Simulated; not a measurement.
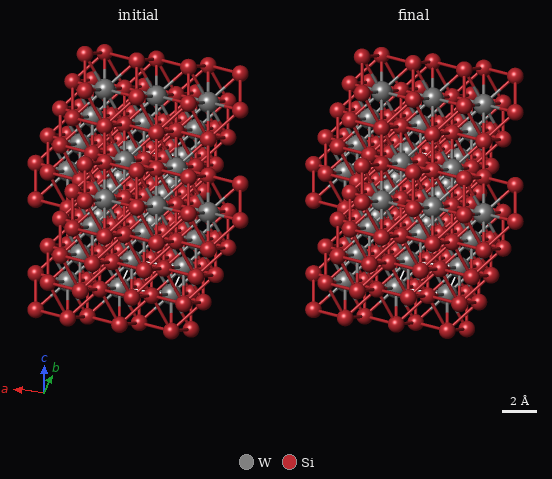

The structure of crystalline Si2W (set up in I4/mmm) before (left) and after (right) a relaxation, at one scale.

A ball-and-stick model of the conventional cell (2 times the calculation's cell), repeated 2 × 3 × 1 with one cell outlined, seen from a free direction. Lengths and directions refer to the drawn axes.

The run lets cell and atoms move.

The calculation used Kohn-Sham DFT of a periodic cell, PBEsol with D3(BJ), built-in PAW.

Input file:
```yaml
crystal:
  lattice:
    - [-1.6069, 1.6069, 3.91495]
    - [1.6069, -1.6069, 3.91495]
    - [1.6069, 1.6069, -3.91495]
  atoms:
    - { symbol: W, position: [0.0, 0.0, 0.0] }
    - { symbol: Si, position: [0.6653, 0.6653, 0.0] }
    - { symbol: Si, position: [0.3347, 0.3347, 0.0] }
hamiltonian:
  xc: pbesol
  pseudopotentials: { kind: paw }
  dispersion: d3bj
kpoints:
  mp_grid: { grid: [12, 12, 12] }
scf:
  occupations: { method: fermi_dirac, width: 0.05 }
output:
  forces: true
  stress: true
relax:
  f_tol: 0.01
  max_steps: 40
  cell: { stress_tol: 0.05 }
```

Command:
```bash
dft run input.yaml --threads 2 --pin off --max-ram 5632MiB --backend cpu --events-out ev --progress --plain --runs-dir out
```

Q: What changed between the two?

A: Over 4 accepted moves (5 points after the start) the energy falls by 41.2 meV per cell of the calculation. The largest force component goes from 0.018 to 0.0017 eV/Å. Pressure: −8.52 GPa at the start and −0.01 GPa at the end. The SCF was repeated once at an unchanged geometry on a basis and grid sized afresh for the cell, which shifted the energy by 0.4 meV per cell of the calculation at most. The largest moves relative to the cell, 0.005 Å, are those of Si atoms. W stays in place. Cell: a = b 3.214 → 3.169 Å (−1.4 %), c 7.830 → 7.754 Å (−1.0 %). Volume −3.7 %. Some distances before and after: W–W 3.214 → 3.169 Å, Si–Si 2.631 → 2.592 Å, Si–W 2.615 → 2.584 Å, Si–Si 2.589 → 2.574 Å. The space group stays I4/mmm (No. 139). The run took 9.3 s on 2 threads of Intel(R) Xeon(R) Platinum 8488C (Sapphire Rapids), with other jobs on the host, peak memory 0.48 GiB.
